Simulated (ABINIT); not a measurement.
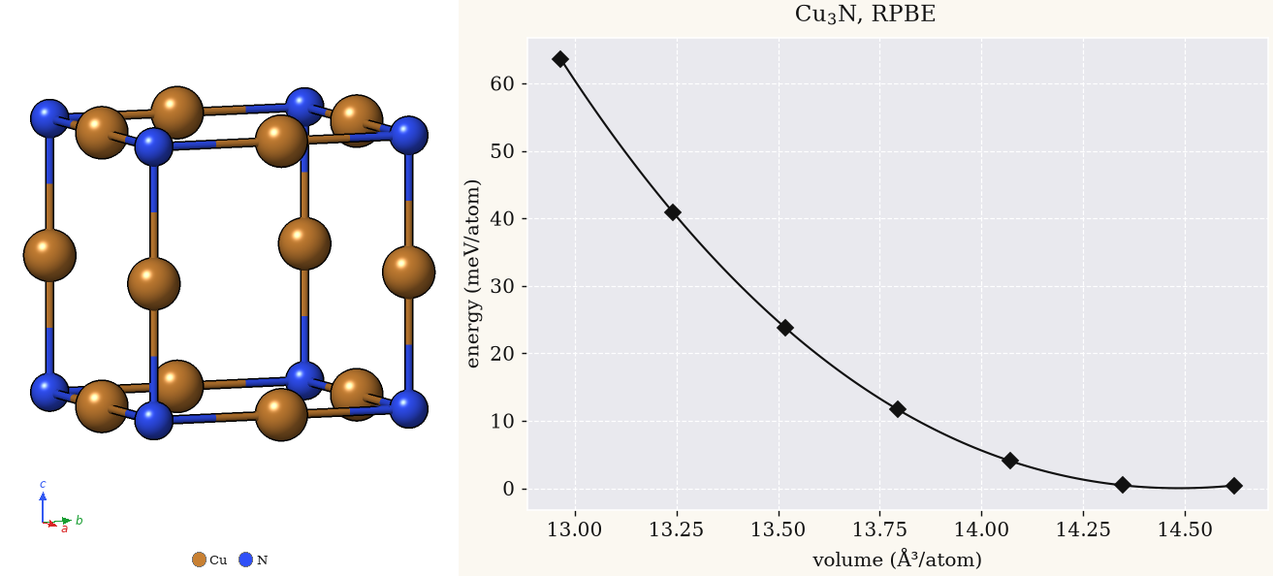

The figure shows the energy against volume for Cu₃N, space group Pm-3m (No. 221). The conventional cell is drawn beside the plot.

The given structure:
```
Cu N
1.0
     3.80700    0.00000    0.00000
     0.00000    3.80700    0.00000
     0.00000    0.00000    3.80700
Cu N
3 1
Direct
  0.00000 0.00000 0.50000
  0.00000 0.50000 0.00000
  0.50000 0.00000 0.00000
  0.00000 0.00000 0.00000
```

How it was computed, with ABINIT 10.8.3: plane-wave DFT, no spin polarisation; energies at scaled volumes of the given cell, shape and fractions fixed, counted from the fit's minimum, third-order Birch-Murnaghan fit. Level: RPBE.

- k mesh: 7×7×7
- occupations: Fermi–Dirac
- smearing width: 0.05 eV
- potentials: unnamed-code PAW PBE default generated set, frozen core
- wave cutoff: 517 eV
- program settings: ecut fine grid 1034.03 eV

This calculation gives: equilibrium volume 14.48 Å³/atom and bulk modulus 103 GPa.

Now the level changes from RPBE to PBEsol. Predict the effect.

The equilibrium volume falls from 14.48 to 13.35 Å³/atom (−7.8 %) and the bulk modulus rises from 103 to 135 GPa (+31 %).

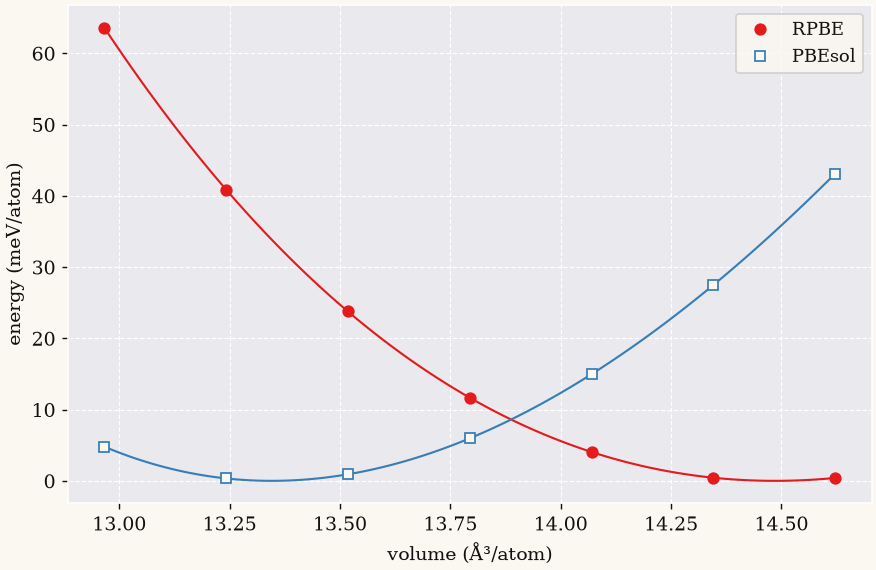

The two results together.

For both, limits of the calculation: paw spheres overlap; pressures at fixed basis lie under the slope of the energies.

V0 and the bulk modulus come from third-order Birch–Murnaghan fits.

Wall-clock times with 4 atoms in the input: RPBE equation of state, 9.2 min; PBEsol equation of state, 15 min. They ran on one thread of Arm Neoverse V1. Launch command: `abinit run.abi > log 2>&1`. Each time covers all that its run computed. The hosts were shared with other jobs.
